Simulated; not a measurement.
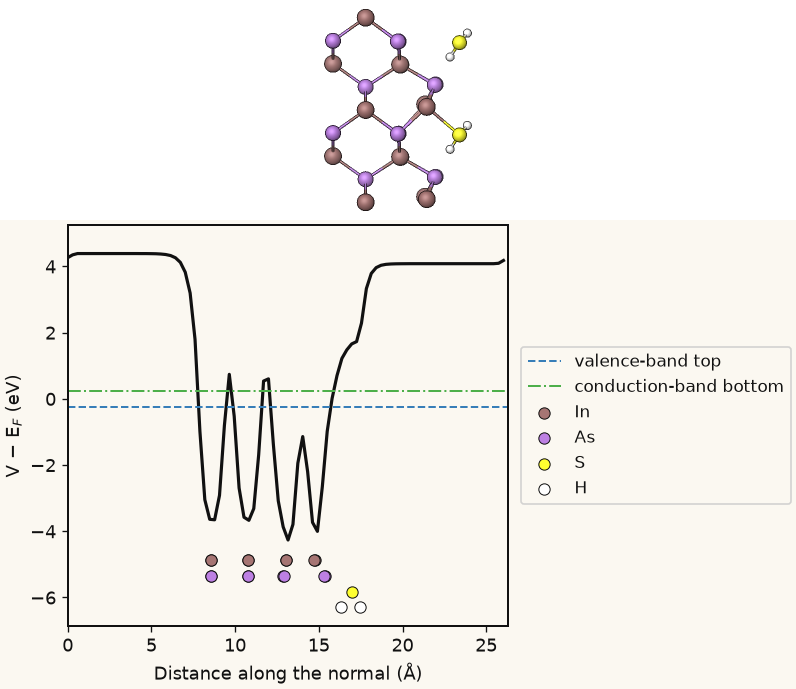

Plane-averaged electrostatic potential energy of an electron across the slab; circles at the bottom mark the heights of the atoms (positions after relaxation). The structure is drawn too.

Input of the run:

```
crystal:
  lattice:
    - [8.6438581907, 0.0, 0.0]
    - [0.0, 6.1121307423, 0.0]
    - [0.0, 0.0, 26.3216936431]
  atoms:
    - { symbol: In, position: [0.25, 0.5, 0.3039318103] }
    - { symbol: In, position: [0.75, 0.5, 0.3039318103] }
    - { symbol: As, position: [0.5, 0.25, 0.3039318103] }
    - { symbol: As, position: [0.0, 0.25, 0.3039318103] }
    - { symbol: In, position: [0.5, 0.0, 0.3860300437] }
    - { symbol: In, position: [0.0, 0.0, 0.3860300437] }
    - { symbol: As, position: [0.75, 0.75, 0.3860300437] }
    - { symbol: As, position: [0.25, 0.75, 0.3860300437] }
    - { symbol: In, position: [0.75, 0.5086003501, 0.4733460515] }
    - { symbol: In, position: [0.25, 0.5086003501, 0.4733460515] }
    - { symbol: As, position: [0.0, 0.2589648642, 0.468084383] }
    - { symbol: As, position: [0.5, 0.2589648642, 0.468084383] }
    - { symbol: In, position: [0.0, -0.0579541835, 0.5347331376] }
    - { symbol: In, position: [0.5, -0.0579541835, 0.5347331376] }
    - { symbol: As, position: [0.25, 0.7249335434, 0.561355905] }
    - { symbol: As, position: [0.75, 0.7249335434, 0.561355905] }
    - { symbol: S, position: [0.864129968, 0.245369601, 0.6111133415] }
    - { symbol: H, position: [0.75, 0.2030083921, 0.5742730069] }
    - { symbol: H, position: [0.7558614194, 0.3420993169, 0.6441317335] }
basis:
  ecutwfc: 420
kpoints:
  mp_grid: { grid: [2, 3, 1] }
hamiltonian:
  xc: pbe
  dispersion: d3bj
scf:
  occupations: { method: gaussian, width: 0.1 }
output:
  forces: true
  eigenvalues: true
  write_density: true
  write_potential: true
  elf: true
  volumetric_format: npy
relax:
  adjacent_minimum: "off"
  f_tol: 0.04
  max_steps: 100
  constraints: [{ sites: [0, 1, 2, 3, 4, 5, 6, 7] }]
efield:
  axis: 3
  dipole_correction: true
  ramp_width: 0.04
```

Command:
```bash
dft run input.yaml --threads 4 --pin off --max-ram 10240MiB --backend cpu --events-out ev --progress --plain --runs-dir out
```

What are the ionisation potential and the electron affinity of the slab?

Answer. From the vacuum level at the right face the ionisation potential is 4.32 eV and the electron affinity 3.85 eV; at the left face they are 4.62 and 4.15 eV. The slab's gap, their difference before rounding, is 0.47 eV.

How thick are slab and vacuum?

Answer. The outermost atoms are 8.9 Å apart, which leaves 17.4 Å of vacuum in a cell 26.3 Å high.

Do the two faces differ, and what does that say about the slab's dipole?

Answer. The vacuum levels differ by 0.31 eV, so the slab carries a dipole along its normal. Atoms held fixed in the relaxation can make the faces differ, or add to their difference.

The PBE+D3(BJ) relaxation behind this (19 atoms in its input) took 16 min of wall time on 4 threads of Intel Xeon at 2.5 GHz (Skylake/Cascade Lake), with a peak memory of 3.1 GiB. The host was shared, and the program was a development build.
